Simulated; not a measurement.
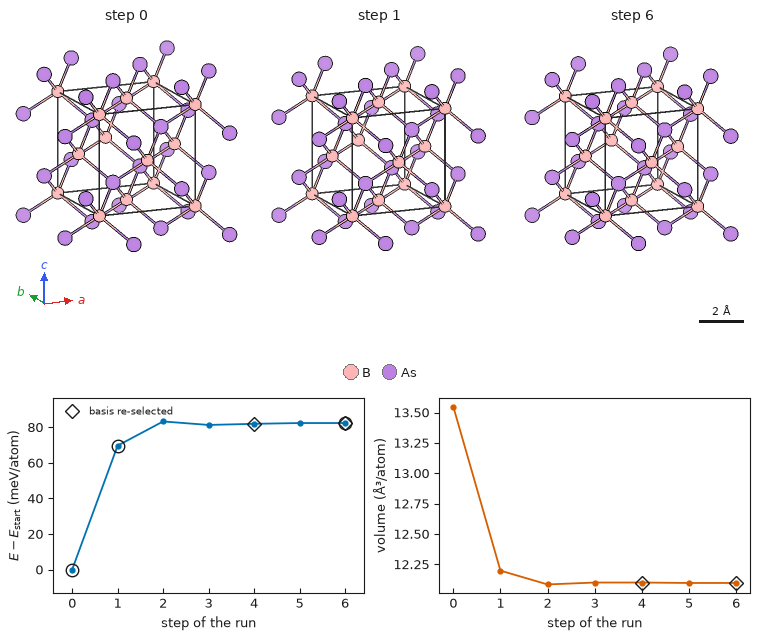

Frames of a relaxation of a crystal of BAs (set up in F-43m), marked on the history of the run. The picture is a ball-and-stick view of the conventional cell (4 times the calculation's cell), seen slightly off an axis. Lengths and directions refer to the drawn axes.

Case: relaxed at 20 GPa.

Level of theory: DFT PBEsol, scalar-relativistic, plane waves, PAW. (plane-wave cutoff 420 eV; k-point mesh 10 × 10 × 10; occupations fixed; target pressure 20 GPa; no spin polarisation; cell and atoms relaxed; force threshold 0.001 eV/Å; at most 60 steps)

**Describe the path.**

The energy rises by 82.4 meV per atom in 4 accepted moves (6 points after the start). With the target pressure of 20 GPa, the enthalpy E + pV changes by −98.8 meV per atom. All forces vanish by symmetry, so only the cell relaxes. The pressure goes from 0.00 to 20.00 GPa. The SCF was repeated twice at an unchanged geometry on a basis and grid sized afresh for the cell, which shifted the energy by 0.6 meV per atom at most. The atoms keep their places relative to the cell (all moves are under 0.005 Å). The drawn cell changes as follows: a = b = c 4.768 → 4.591 Å (−3.7 %); the volume changes by −10.7 %. Near-neighbour distances that change, for instance: As–B 2.065 → 1.988 Å. The space group stays F-43m (No. 216). The run took 11 s on 1 thread of Arm Neoverse V2 (shared host), peak memory 0.29 GiB. Energy changes below include the shifts from bases selected anew. From step 0 to 1: volume −10.0 %, energy +69.7 meV per atom. From step 1 to 6: volume −0.8 %, energy +12.7 meV per atom.

```csv
step,"E − E(0), meV/atom","pressure, GPa","volume, Å³/atom",note
0,0.00,0.00,13.548,
1,69.67,18.27,12.199,
2,83.26,20.28,12.085,
3,81.30,20.00,12.101,
4,81.93,19.94,12.101,"same geometry, new basis"
5,82.37,20.00,12.097,
6,82.37,20.00,12.097,"same geometry, new basis"
```
